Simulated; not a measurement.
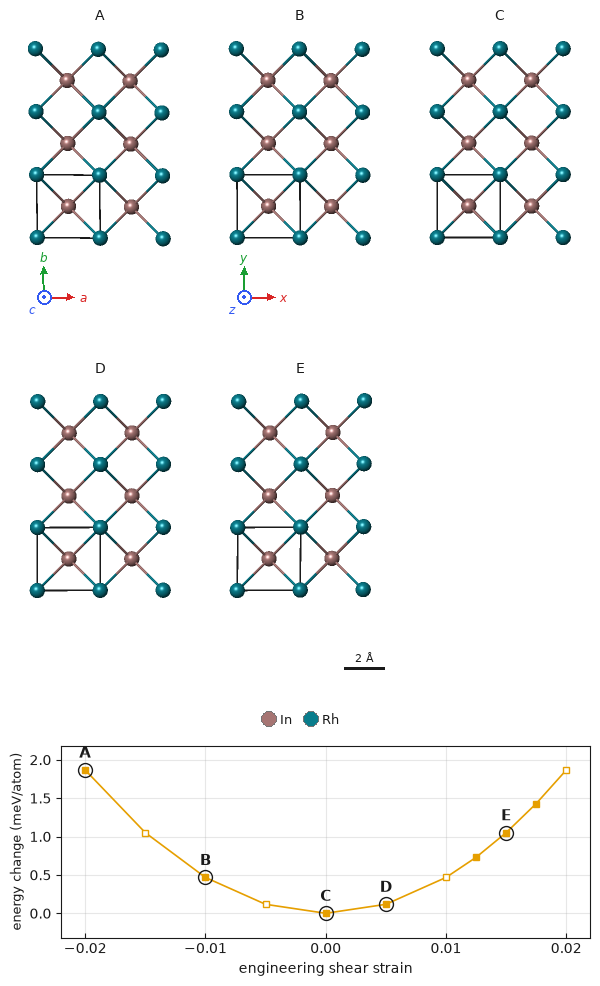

Energy scan for crystalline InRh (Pm-3m), in which the cell is strained in shear in the xy plane, with the atoms kept at their fractional coordinates. x, y and z are the Cartesian axes of the input. The lettered frames are marked on the plot. Hollow markers are points alike by symmetry, not computed again. The picture is a ball-and-stick view of the cell of the calculation, repeated 2 × 3 × 3 with one cell outlined, seen along the c axis.

Level of theory: DFT r2SCAN, scalar-relativistic, plane waves, PAW. Set-up: plane-wave cutoff 500 eV; k-point mesh 16 × 16 × 16; occupations gaussian; smearing width 0.15 eV; no spin polarisation. Energies (free energies at the smearing named) are counted from the cell as listed in its source, which wasn't relaxed.

> Read off the main features of the energy profile.

The lowest computed point lies at the strain 0.00 (0.00 meV/atom). The unrelaxed reference is under a pressure of 1.3 GPa. The distortion takes the space group from Pm-3m to Cmmm. At the strain −0.02 the cell of the drawing goes γ 90.0° → 91.1°.

Timing: 7 of the runs behind this (r2SCAN single point; inputs of 2 atoms) needed 12 to 65 s of wall time each (median 50 s), on one thread of Arm Neoverse V1. Launch command: `dft run input.yaml --threads 1 --pin off --max-ram 2560MiB --backend cpu --events-out ev --progress --plain --runs-dir out`. The hosts were shared, and the program was a development build.
